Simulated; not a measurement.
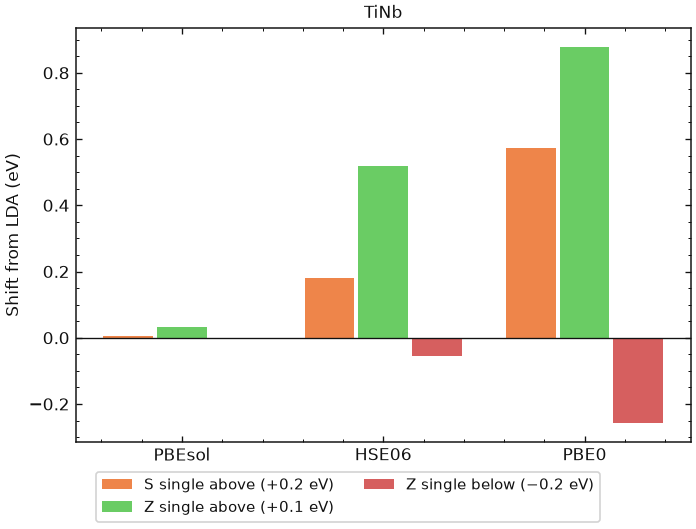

Levels near the Fermi level of TiNb, space group Cmmm (No. 65), 2 atoms in the primitive cell (a = 2.84 Å, b = 2.84 Å, c = 4.65 Å, α = 90.00°, β = 90.00°, γ = 109.41°), a metal, by four methods on one cell, as shifts from LDA. Each level is counted from the Fermi level of its run and named by k point, degeneracy (spin aside) and side; the legend gives its LDA energy. In reduced coordinates of the cell that was run, S is (0, 0.5, 0) and Z is (0, 0, 0.5). The cell is at −10 GPa in LDA.

> Which method departs most from LDA, and how?

PBE0: it moves S single above by +0.57 eV, Z single above by +0.88 eV and Z single below by −0.26 eV.

| method | S single above (eV) | Z single above (eV) | Z single below (eV) |
| --- | --- | --- | --- |
| LDA | 0.22 | 0.14 | −0.23 |
| PBEsol | 0.23 | 0.17 | −0.23 |
| HSE06 | 0.40 | 0.66 | −0.28 |
| PBE0 | 0.79 | 1.02 | −0.48 |

Settings. LDA: built-in PAW, 10×10×6 k mesh, 420 eV cutoff, Fermi-Dirac smearing of 0.05 eV. PBEsol: built-in PAW, 10×10×6 k mesh, 420 eV cutoff, Fermi-Dirac smearing of 0.05 eV. HSE06: built-in PAW, 6×6×4 k mesh, 420 eV cutoff, Fermi-Dirac smearing of 0.05 eV. PBE0: built-in PAW, 6×6×4 k mesh, 420 eV cutoff, Fermi-Dirac smearing of 0.05 eV. No run carries moments or holds spin-orbit coupling.

The PAW data sets were made with another functional. The cell comes from a database of computed structures, and whether it is the stable form of this composition wasn't checked. HSE06 and PBE0: the k mesh is coarse, so the values aren't converged, least of all with exact exchange. PBEsol: with so many states at the Fermi level a magnetic or distorted state may lie lower. PBE0: unscreened exact exchange wrongly thins out the states at the Fermi level of a metal. The meshes or smearings differ, which moves the Fermi levels.

Wall-clock times with 2 atoms in the input: LDA single point, 1.9 s on 2 threads; PBEsol band structure, 9.4 s on 2 threads; HSE06 single point, 18 s on one NVIDIA H100 GPU, with 2 threads; PBE0 single point, 30 s on one NVIDIA H100 GPU, with 2 threads. They ran on 2 threads of various AMD EPYC and Intel Xeon processors, plus one NVIDIA H100 GPU for 2 of the runs. The times give a sense of scale, and aren't a controlled comparison. The hosts were shared, and the program was a development build.
